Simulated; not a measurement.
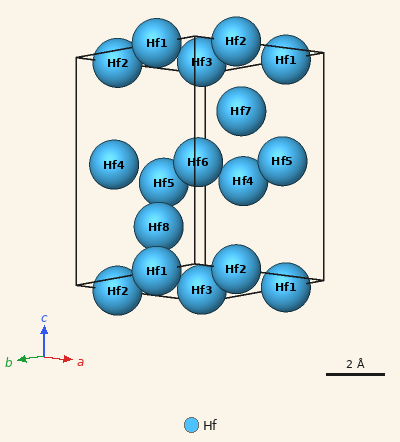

**Figure 1.** The structure as given in the input (spheres-only view of the cell of the calculation, seen at an oblique angle; atoms are numbered from 1 in the order of the input).

## What a change does: single-point calculation on Hf

System: Hf (P6₃22, 8 atoms in the cell).
Method of run A: DFT PBE, scalar-relativistic, plane waves, PAW, no spin polarisation.

The structure was made by swapping elements on the sites of another compound; it need not be a known phase. Text and figures count atoms from 1; the logs count them from 0 in places.

**Input file, run A**
```yaml
crystal:
  lattice:
    - [5.0231012414, 0.0, 0.0]
    - [-2.5115506207, 4.3501332808, 0.0]
    - [0.0, 0.0, 8.267949308]
  atoms:
    - { symbol: Hf, position: [0.0, 0.32081931, 0.0] }
    - { symbol: Hf, position: [0.32081931, 0.0, 0.0] }
    - { symbol: Hf, position: [0.67918069, 0.67918069, 0.0] }
    - { symbol: Hf, position: [0.0, 0.67918069, 0.5] }
    - { symbol: Hf, position: [0.67918069, 0.0, 0.5] }
    - { symbol: Hf, position: [0.32081931, 0.32081931, 0.5] }
    - { symbol: Hf, position: [0.6666666667, 0.3333333333, 0.75] }
    - { symbol: Hf, position: [0.3333333333, 0.6666666667, 0.25] }
basis:
  ecutwfc: 420
kpoints:
  mp_grid: { grid: [12, 12, 4] }
hamiltonian:
  xc: pbe
scf:
  occupations: { method: gaussian, width: 0.1 }
output:
  forces: true
  stress: true
  eigenvalues: true
```

Launched with:
```bash
dft run input.yaml --threads 1 --pin off --max-ram 2560MiB --backend cpu --events-out ev --progress --plain --runs-dir out
```

Hardware: 1 thread of Intel Xeon @ 2.70GHz, 189 GiB of memory available, shared host.

**Output, shortened to warnings, some set-up lines, iterations and results (run A)**
```
Basis set: ecut = 420 eV, 3525 PW (Γ), exchange–correlation on 72×72×120 points (8 copies of the dense FFT grid, shifted against one another)
Symmetry: 12 space group operations
k-points: 57 of 576 (time reversal used)
Initial density: superposition of atomic densities (neutral atoms: chi_scale 0, normalization atom), corrected by the library's trained network
[...]
SCF iter   1: F=—  HF=-125759.916244 eV  |F-HF|=—  |Δ(HF+E_count)|=         —  Δρ=9.00e-3  dr2=3.91e-1  ethr=1.77e-3  ⟨swp⟩=4.9  Hψ=21221  notcnv=0  defer=102
SCF iter   2: F=—  HF=-125759.857451 eV  |F-HF|=—  |Δ(HF+E_count)|=   5.88e-2  Δρ=4.83e-3  dr2=1.13e-1  ethr=1.88e-4  ⟨swp⟩=1.3  Hψ=8241  notcnv=0  defer=108
SCF iter   3: F=—  HF=-125759.840057 eV  |F-HF|=—  |Δ(HF+E_count)|=   1.74e-2  Δρ=1.17e-3  dr2=4.25e-3  ethr=5.42e-5  ⟨swp⟩=3.0  Hψ=11078  notcnv=0  defer=108
SCF iter   4: F=—  HF=-125759.836430 eV  |F-HF|=—  |Δ(HF+E_count)|=   3.63e-3  Δρ=6.08e-4  dr2=5.68e-4  ethr=2.04e-6  ⟨swp⟩=2.2  Hψ=12418  notcnv=0  defer=108
SCF iter   5: F=—  HF=-125759.836657 eV  |F-HF|=—  |Δ(HF+E_count)|=   2.28e-4  Δρ=1.44e-4  dr2=4.93e-5  ethr=2.73e-7  ⟨swp⟩=2.3  Hψ=12445  notcnv=0  defer=108
SCF iter   6: F=—  HF=-125759.836528 eV  |F-HF|=—  |Δ(HF+E_count)|=   1.30e-4  Δρ=9.28e-5  dr2=1.83e-5  ethr=2.37e-8  ⟨swp⟩=2.9  Hψ=13491  notcnv=0  defer=506
SCF iter   7: F=—  HF=-125759.836517 eV  |F-HF|=—  |Δ(HF+E_count)|=   1.12e-5  Δρ=4.74e-5  dr2=6.40e-6  ethr=8.79e-9  ⟨swp⟩=2.8  Hψ=12661  notcnv=0  defer=515
SCF iter   8: F=—  HF=-125759.836516 eV  |F-HF|=—  |Δ(HF+E_count)|=   5.62e-7  Δρ=2.10e-5  dr2=1.51e-6  ethr=3.08e-9  ⟨swp⟩=2.0  Hψ=11762  notcnv=0  defer=515
SCF iter   9: F=—  HF=-125759.836516 eV  |F-HF|=—  |Δ(HF+E_count)|=   3.67e-8  Δρ=6.82e-6  dr2=2.18e-7  ethr=7.28e-10  ⟨swp⟩=3.1  Hψ=12700  notcnv=0  defer=515
SCF iter  10: F=-125759.836516 eV  HF=-125759.836516 eV  |F-HF|=7.74e-9  |Δ(HF+E_count)|=   3.14e-8  Δρ=1.75e-6  dr2=1.21e-8  ethr=4.81e-11  ⟨swp⟩=13.0  Hψ=38076  notcnv=0
SCF 1 converged in 10 iterations: F = -125759.836516 eV  dr2 = 1.21e-8
SCF converged after 10 iterations
Free energy (F): -125759.836516 eV
Harris-Foulkes:  -125759.836516 eV  (|F-HF|=7.74e-9)
Internal energy: -125759.778147 eV  (E = F + TS)
E sigma→0 (E₀):  -125759.807332 eV
Entropy (-TS):   -0.058369 eV (-7.296 meV/atom)
Fermi energy:    19.138446 eV
--- Per-component energies (eV) ---
  E_band       = 221.503844
  E_kinetic    = 3466.598721
  E_local      = -45427.281640  (includes V_loc(G=0)·N_el)
  E_nonlocal   = -9946.556791
  E_hartree    = 21476.150886
  E_xc         = -2421.697337
  E_vxc        = -2157.025309  (∫ρ·V_xc dr)
  E_paw        = -55440.200938  (= ΣΔE_a)
  E_vpaw       = 11333.484544  (= ΣTr[D̂ρ^β])
  E_aug_tail   = -0.000011  (compensation charges beyond the density's cutoff)
  E_ewald      = -37466.791037
  E_smearing   = -0.058369  (= −TS)
  E_closure    = -0.000000  (closes the sum)
  Σ components = -125759.836516   (vs F -125759.836516, Δ=0.00e0)
--- Forces (eV/Å), atoms counted from 1 ---
  atom   1  Hf     0.22868312    -0.39609078     0.00000000
  atom   2  Hf    -0.45736624     0.00000000     0.00000000
  atom   3  Hf     0.22868312     0.39609078     0.00000000
  atom   4  Hf    -0.22868312     0.39609078     0.00000000
  atom   5  Hf     0.45736624     0.00000000     0.00000000
  atom   6  Hf    -0.22868312    -0.39609078     0.00000000
  atom   7  Hf     0.00000000     0.00000000    -0.00000000
  atom   8  Hf     0.00000000    -0.00000000     0.00000000
  max |Σ_I F_I| component: 1.39e-16 eV/Å
--- Stress (GPa, compression-positive) ---
       20.632223       0.000000      -0.000000
        0.000000      20.632223       0.000000
        0.000000       0.000000      18.499823
  P = ⅓ Tr σ = 19.9214 GPa (199.214 kbar)
```

For run B the input was changed thus:
```diff
-  mp_grid: { grid: [12, 12, 4] }
+  mp_grid: { grid: [6, 6, 2] }
```

Predict how the results change.

The free energy of run B is 1.9 meV per atom lower, which measures how much it depends on this numerical setting. The largest force goes from 0.457 to 0.375 eV/Å. The number of SCF iterations is the same. The irreducible k-points go from 57 to 14. On the same kind of shared host run B took about 0.26 times as long.

**Output, shortened to warnings, some set-up lines, iterations and results (run B)**
```
Basis set: ecut = 420 eV, 3525 PW (Γ), exchange–correlation on 72×72×120 points (8 copies of the dense FFT grid, shifted against one another)
Symmetry: 12 space group operations
k-points: 14 of 72
Initial density: superposition of atomic densities (neutral atoms: chi_scale 0, normalization atom), corrected by the library's trained network
[...]
SCF iter   1: F=—  HF=-125759.924574 eV  |F-HF|=—  |Δ(HF+E_count)|=         —  Δρ=8.36e-3  dr2=3.26e-1  ethr=1.77e-3  ⟨swp⟩=5.1  Hψ=5195  notcnv=0  defer=27
SCF iter   2: F=—  HF=-125759.871952 eV  |F-HF|=—  |Δ(HF+E_count)|=   5.26e-2  Δρ=4.62e-3  dr2=9.97e-2  ethr=1.57e-4  ⟨swp⟩=1.4  Hψ=2041  notcnv=0  defer=29
SCF iter   3: F=—  HF=-125759.855665 eV  |F-HF|=—  |Δ(HF+E_count)|=   1.63e-2  Δρ=1.15e-3  dr2=4.10e-3  ethr=4.79e-5  ⟨swp⟩=2.8  Hψ=2787  notcnv=0  defer=29
SCF iter   4: F=—  HF=-125759.852022 eV  |F-HF|=—  |Δ(HF+E_count)|=   3.64e-3  Δρ=5.81e-4  dr2=5.53e-4  ethr=1.97e-6  ⟨swp⟩=2.1  Hψ=3051  notcnv=0  defer=29
SCF iter   5: F=—  HF=-125759.852241 eV  |F-HF|=—  |Δ(HF+E_count)|=   2.19e-4  Δρ=1.37e-4  dr2=4.87e-5  ethr=2.66e-7  ⟨swp⟩=2.3  Hψ=3037  notcnv=0  defer=29
SCF iter   6: F=—  HF=-125759.852106 eV  |F-HF|=—  |Δ(HF+E_count)|=   1.34e-4  Δρ=8.53e-5  dr2=1.38e-5  ethr=2.34e-8  ⟨swp⟩=2.8  Hψ=3230  notcnv=0  defer=111
SCF iter   7: F=—  HF=-125759.852100 eV  |F-HF|=—  |Δ(HF+E_count)|=   6.17e-6  Δρ=4.35e-5  dr2=4.51e-6  ethr=6.66e-9  ⟨swp⟩=3.0  Hψ=3137  notcnv=0  defer=111
SCF iter   8: F=—  HF=-125759.852099 eV  |F-HF|=—  |Δ(HF+E_count)|=   7.94e-7  Δρ=1.92e-5  dr2=1.08e-6  ethr=2.17e-9  ⟨swp⟩=2.0  Hψ=2924  notcnv=0  defer=111
SCF iter   9: F=—  HF=-125759.852099 eV  |F-HF|=—  |Δ(HF+E_count)|=   1.53e-8  Δρ=6.41e-6  dr2=1.83e-7  ethr=5.19e-10  ⟨swp⟩=2.9  Hψ=3145  notcnv=0  defer=111
SCF iter  10: F=-125759.852099 eV  HF=-125759.852099 eV  |F-HF|=8.77e-9  |Δ(HF+E_count)|=   2.00e-8  Δρ=1.72e-6  dr2=1.36e-8  ethr=4.81e-11  ⟨swp⟩=12.9  Hψ=9581  notcnv=0
SCF 1 converged in 10 iterations: F = -125759.852099 eV  dr2 = 1.36e-8
SCF converged after 10 iterations
Free energy (F): -125759.852099 eV
Harris-Foulkes:  -125759.852099 eV  (|F-HF|=8.77e-9)
Internal energy: -125759.802057 eV  (E = F + TS)
E sigma→0 (E₀):  -125759.827078 eV
Entropy (-TS):   -0.050042 eV (-6.255 meV/atom)
Fermi energy:    19.109813 eV
--- Per-component energies (eV) ---
  E_band       = 220.980032
  E_kinetic    = 3466.471016
  E_local      = -45426.694180  (includes V_loc(G=0)·N_el)
  E_nonlocal   = -9946.545965
  E_hartree    = 21475.650560
  E_xc         = -2421.666208
  E_vxc        = -2156.981985  (∫ρ·V_xc dr)
  E_paw        = -55440.226233  (= ΣΔE_a)
  E_vpaw       = 11333.448474  (= ΣTr[D̂ρ^β])
  E_aug_tail   = -0.000011  (compensation charges beyond the density's cutoff)
  E_ewald      = -37466.791037
  E_smearing   = -0.050042  (= −TS)
  E_closure    = -0.000000  (closes the sum)
  Σ components = -125759.852099   (vs F -125759.852099, Δ=0.00e0)
--- Forces (eV/Å), atoms counted from 1 ---
  atom   1  Hf     0.18761483    -0.32495841     0.00000000
  atom   2  Hf    -0.37522965     0.00000000     0.00000000
  atom   3  Hf     0.18761483     0.32495841     0.00000000
  atom   4  Hf    -0.18761483     0.32495841     0.00000000
  atom   5  Hf     0.37522965     0.00000000    -0.00000000
  atom   6  Hf    -0.18761483    -0.32495841     0.00000000
  atom   7  Hf     0.00000000    -0.00000000     0.00000000
  atom   8  Hf    -0.00000000     0.00000000     0.00000000
  max |Σ_I F_I| component: 2.78e-17 eV/Å
--- Stress (GPa, compression-positive) ---
       20.530487       0.000000       0.000000
       -0.000000      20.530487       0.000000
        0.000000       0.000000      18.891758
  P = ⅓ Tr σ = 19.9842 GPa (199.842 kbar)
```

**The two runs side by side**

```csv
quantity,run A,run B
outcome,converged,converged
free energy per atom (eV),−15719.9796,−15719.9815
"energy per atom, smearing taken to zero (eV)",−15719.9759,−15719.9784
gap on the mesh (eV),0.00,0.00
pressure (GPa),19.92,19.98
largest force (eV/Å),0.457,0.375
SCF iterations,10,10
irreducible k-points,57,14
plane waves at Γ,3525,3525
wall time (shared host),3 min,46 s
```

For both runs: Spin–orbit coupling is left out, which matters for Hf. For run A: The cell is under a pressure of 19.9 GPa at this level, so it is not at its volume of zero pressure. For run B: The cell is under a pressure of 20.0 GPa at this level, so it is not at its volume of zero pressure.
